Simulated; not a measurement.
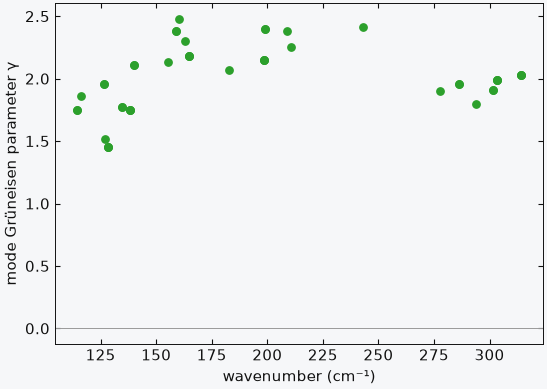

The plot gives the computed mode Grüneisen parameters against frequency for AlCu₃, space group Pm-3m (No. 221).

Structure:
```
CELL_PARAMETERS angstrom
3.63242 0.00000 0.00000
0.00000 3.63242 0.00000
0.00000 0.00000 3.63242
ATOMIC_POSITIONS crystal
Al 0.00000 0.00000 0.00000
Cu 0.50000 0.50000 0.00000
Cu 0.50000 0.00000 0.50000
Cu 0.00000 0.50000 0.50000
```

Method: mode Grüneisen parameters, minus d ln(frequency) over d ln(volume), from cells at 0.98 and 1.02 times the rest volume with shape and atoms relaxed, modes matched by rank; plane waves with PAW datasets, Γ-centred k mesh. Level: PBEsol, no spin polarisation.

```csv
setting,value
wave cutoff,420 eV
k mesh,12×12×12
occupations,Fermi–Dirac
smearing width,0.15 eV
phonon method,linear response
q mesh,2×2×2
```

What range do the mode Grüneisen parameters cover, and does any mode soften under pressure?

Answer. They run from 1.45 to 2.48; none is negative, so every mode shown stiffens under compression.

Caveats: levels loosely converged; metal sensitive to the k mesh.

Wall times: PBEsol single point (2 runs, 4 atoms), 4.3 to 5.8 s each on 2 threads of Arm Neoverse V1; PBEsol cell relaxation (4 atoms), 39 s on one thread of AMD EPYC 7R43 (Zen 3); PBEsol phonon run (3 runs), 12 to 13 min each on 2 threads of Arm Neoverse V1. Each time covers all that its run computed. The hosts were shared, and the program was a development build.
